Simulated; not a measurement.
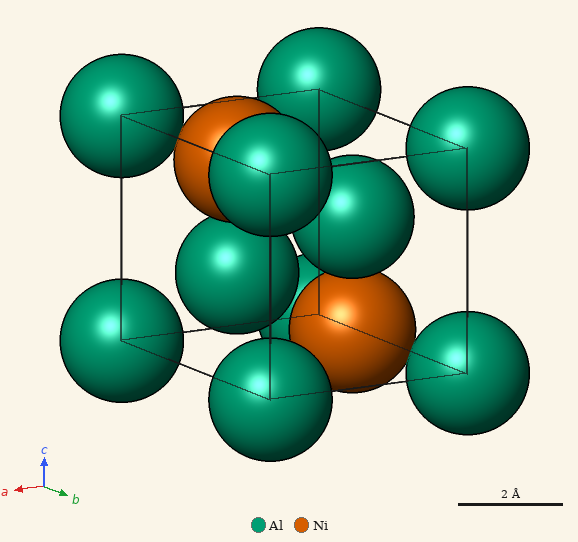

Shown here is a space-filling view of the crystal, taken from a general direction. The edges of the simulation cell are marked.

This input was run:
```yaml
crystal:
  lattice:
    - [4.0031396383, 0.0, 0.0]
    - [-2.0015698192, 3.3281477968, 0.0]
    - [0.0, 0.0, 4.8594646093]
  atoms:
    - { symbol: Al, position: [0.0, 0.0, 0.0] }
    - { symbol: Al, position: [0.3333333333, 0.6666666667, 0.6477829058] }
    - { symbol: Al, position: [0.6666666667, 0.3333333333, 0.3522170942] }
    - { symbol: Ni, position: [0.3333333333, 0.6666666667, 0.1455709071] }
    - { symbol: Ni, position: [0.6666666667, 0.3333333333, 0.8544290929] }
basis:
  ecutwfc: 420
kpoints:
  mp_grid: { grid: [12, 12, 10] }
hamiltonian:
  xc: pbesol
scf:
  occupations: { method: gaussian, width: 0.15 }
output:
  forces: true
  stress: true
  eigenvalues: true
```
Run as:
```sh
dft run input.yaml --threads 1 --pin off --max-ram 2560MiB --backend cpu --events-out ev --progress --plain --runs-dir out
```

The numbers come from an electronic-structure code, DFT PBEsol, scalar-relativistic, plane waves, PAW, using plane waves to 420 eV, a 12×12×10 sampling of the Brillouin zone, Gaussian smearing of 0.15 eV, no spin polarisation (a spin-restricted run, not always the ground state).

### Classify it as metallic or gapped, with the value.

A metal: bands cross the Fermi level.

### How far is the cell from zero pressure?

The computed pressure is 6.5 GPa (compressed: it would expand). The stress isn't hydrostatic: its largest component is 12.6 GPa in size.

Starting structure: a structure listed in the Materials Project. The cell was then strained or its atoms displaced on purpose. The program was used for an electronic-structure calculation on it.

At this level of theory the cell isn't at rest (compressed, at 7 GPa), so its distances can differ from those at equilibrium, the more so the softer the solid.

Run time: the PBEsol single point behind this (5 atoms in its input) took 35 s of wall time on one thread of Arm Neoverse V2, with a peak memory of 0.71 GiB. The host was shared with other jobs. The program was a development build.
